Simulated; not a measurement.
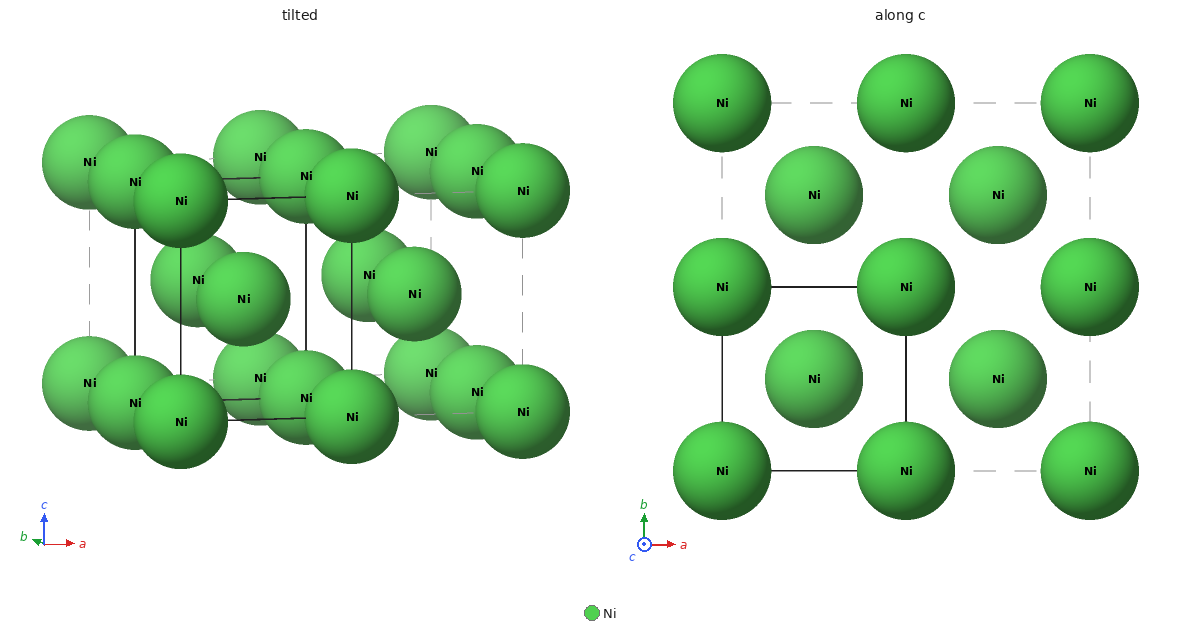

An orthographic spheres-only view of the structure, slightly off an axis and along the c axis. The drawing covers 2×2×1 cells, and the solid lines enclose one conventional unit cell. Cell: a = 2.700 Å, b = 2.700 Å, c = 3.394 Å, α = 90.00°, β = 90.00°, γ = 90.00°.

Describe this structure.

The element is nickel. The structure has I4/mmm (No. 139) symmetry and a body-centred tetragonal lattice. The cell holds two atoms. The coordination shell of Ni holds twelve Ni in a cuboctahedral arrangement at about 2.6 to 2.7 Å.

It goes back to a structure as deposited in the Crystallography Open Database. The cell was then strained or its atoms displaced on purpose. It was run through an electronic-structure code as a DFT input.

At this level of theory the cell isn't at rest (stretched, at -26 GPa), so its distances can differ from those at equilibrium, the more so the softer the solid.

The PBEsol single point behind this took 29 s of wall time on one thread of Arm Neoverse V2, with a peak memory of 0.51 GiB. The host was shared, so the time is rough. The program was a development build.
